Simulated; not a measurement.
# Fermi surface of AlRh in space group Pm-3m

The calculation's input:

```yaml
crystal:
  lattice:
    - [2.97732247, 0.0, 0.0]
    - [0.0, 2.97732247, 0.0]
    - [0.0, 0.0, 2.97732247]
  atoms:
    - { symbol: Al, position: [0.0, 0.0, 0.0] }
    - { symbol: Rh, position: [0.5, 0.5, 0.5] }
basis:
  ecutwfc: 420
kpoints:
  mp_grid: { grid: [14, 14, 14] }
hamiltonian:
  xc: pbe
scf:
  occupations: { method: gaussian, width: 0.05 }
output:
  forces: true
  eigenvalues: true
  eigenstates:
    nscf_kmesh: { grid: [28, 28, 28] }
    top_band: c12
    de_dk: true
    localisation: true
  stress: true
checkpoint:
  write: ck
  compress: false
  write_wavefunctions: false
  write_every: 100000
magnetization:
  noncollinear: true
  spin_orbit: true
```

Launched as:

```sh
dft run input.yaml --threads 1 --pin off --max-ram 3072MiB --backend cpu --events-out ev --progress --plain --runs-dir out
```

Level of theory: DFT PBE, spin-orbit coupling, plane waves, PAW; levels and slopes on a dense k mesh at the converged density. Non-magnetic. With an inversion centre and no moment every band is doubly degenerate; a pair is shown and named once. The levels come from a k mesh of 28×28×28 points. Unrelaxed database geometry (residual pressure 5 GPa). The cell comes from a database of computed structures, not from a measurement.

## 1. The sheets

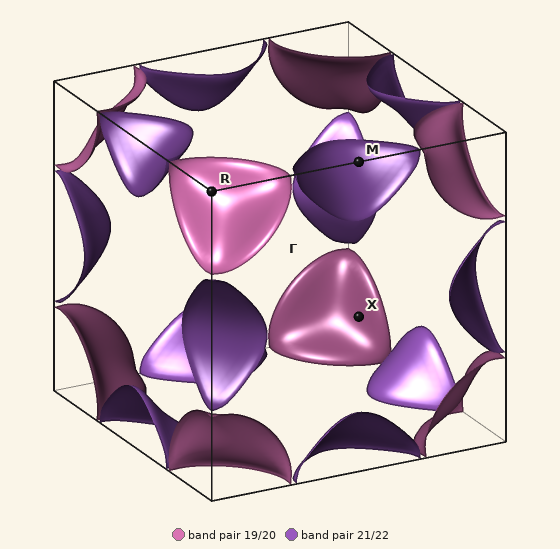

Fermi surface of this crystal. Each colour is one band. The brighter face of a sheet looks towards empty states.

Q: Describe the Fermi surface sheet by sheet.

A: Two doubly degenerate bands cross the Fermi level; this is a three-dimensional metal.

Band pair 19/20: one hole pocket centred at R (5.7 % of the zone).
Band pair 21/22: three electron pockets centred at M (each 1.9 % of the zone).
A pocket cut by a face of the zone is counted once with the part on the opposite face.

## 2. Speeds

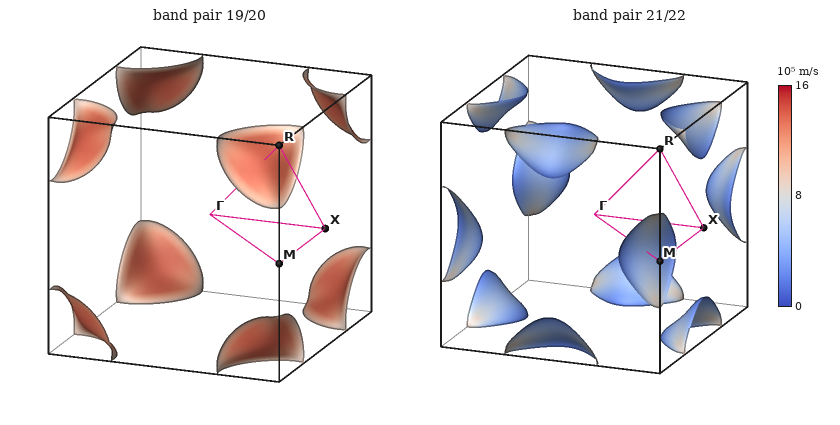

Fermi surface of this crystal, coloured by the Fermi speed.

Q: How fast are the electrons on each sheet?

A: Band pair 19/20: 8.8 to 14 × 10⁵ m/s over most of the sheet, 12 × 10⁵ m/s on average over states. Band pair 21/22: 2.5 to 8.3 × 10⁵ m/s over most of the sheet, 4.5 × 10⁵ m/s on average over states.

Q: Which of these bands adds most to the density of states at the Fermi level?

A: Band pair 21/22, with 0.37 of 0.48 states/eV per cell.

## 3. Quantum oscillations

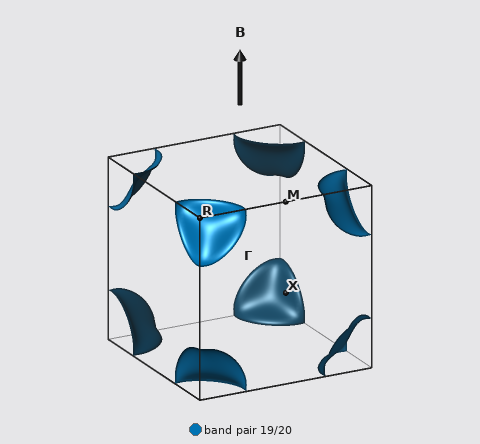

A band of this crystal with a closed pocket at the Fermi level (other bands may have more); the arrow B points along ⟨100⟩. One band is drawn. The brighter face of a sheet looks towards empty states. Conventional cell: a = 2.98 Å, b = 2.98 Å, c = 2.98 Å, α = 90.00°, β = 90.00°, γ = 90.00°.

Q: Estimate the largest cross-section normal to ⟨100⟩, and the quantum-oscillation frequency for a field along ⟨100⟩, of the pocket of band pair 19/20 at R.

A: The hole pocket of band pair 19/20 at R: about 1.0 Å⁻², so F = ħA/2πe ≈ 10 kT; it holds 0.11 holes per cell.

## 4. Cuts and bands

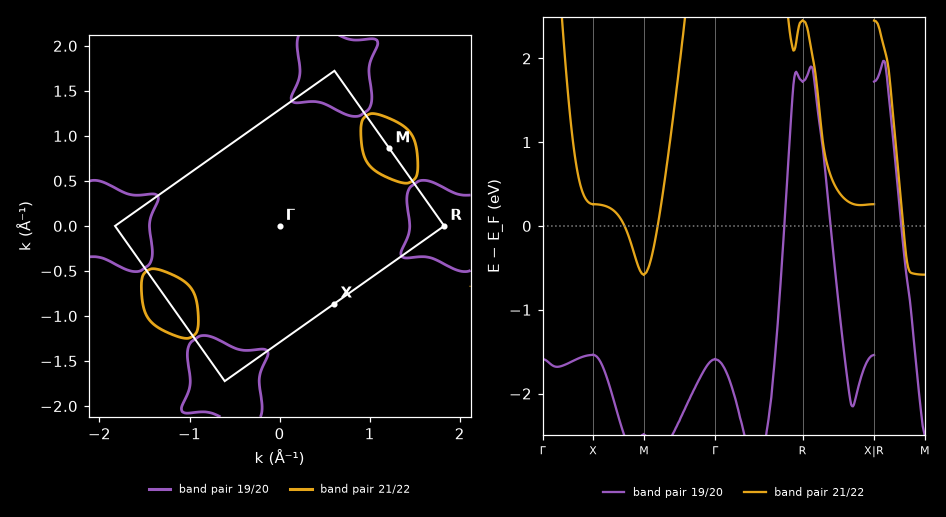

This crystal: cut through the Fermi surface in the plane through Γ, R and M, and the bands that cross the Fermi level.

Q: For each band, read its level at the labelled points (eV from the Fermi level).

A:
```csv
band,Γ,R,M,X
band pair 19/20,−1.59,+1.72,−2.49,−1.54
band pair 21/22,above,+2.45,−0.58,+0.26
```

Negative values are filled states; "above" and "below" lie outside the plotted window.

## 5. Weight on the atoms

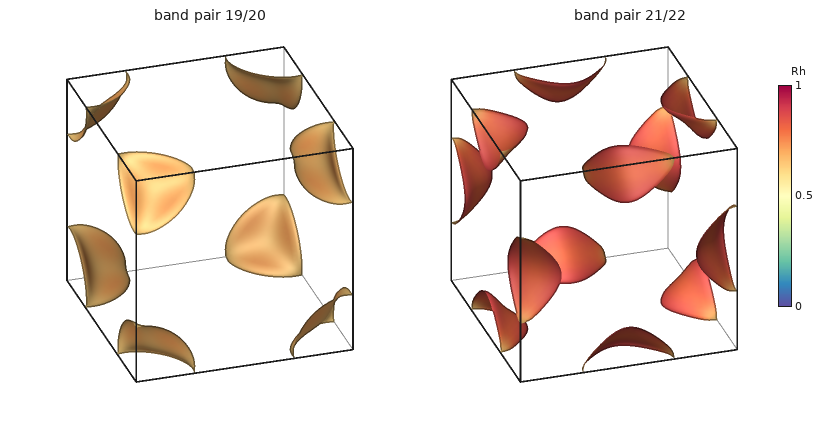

Fermi surface of this crystal, coloured by the weight of the states on Rh (Voronoi cells).

Q: On which elements do the states at the Fermi level lie?

A: Band pair 19/20: Rh (67 %) and Al (33 %). Band pair 21/22: Rh (83 %) and Al (17 %).

## 6. Nesting

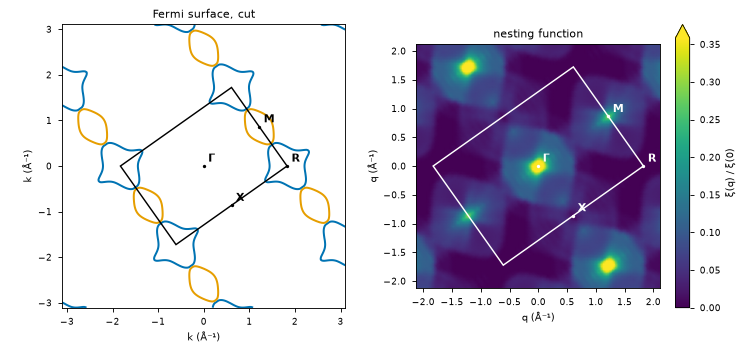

This crystal: a cut of the Fermi surface and the nesting function ξ(q) = Σ δ(ε_k) δ(ε_k+q) over all sheets (each δ a Gaussian as wide as the level changes between mesh points, at least 0.03 eV; heights depend on it), both in the plane through Γ, R and M.

Q: Where is the strongest nesting away from q = 0?

A: The highest maximum lies at M, at q = (0.00, −0.50, −0.50) in units of the primitive reciprocal vectors. It reaches 0.33 of the value at q = 0, against a mean of 0.05. A peak of ξ alone doesn't prove an instability there.

Necks and pockets thinner than about two mesh steps aren't resolved, so separate pockets may in truth be joined.

The run (self-consistency and the dense mesh) took 86 s on 1 thread of Intel(R) Xeon(R) Platinum 8259CL CPU @ 2.50GHz (Skylake/Cascade Lake) (shared host), peak memory 0.78 GiB.
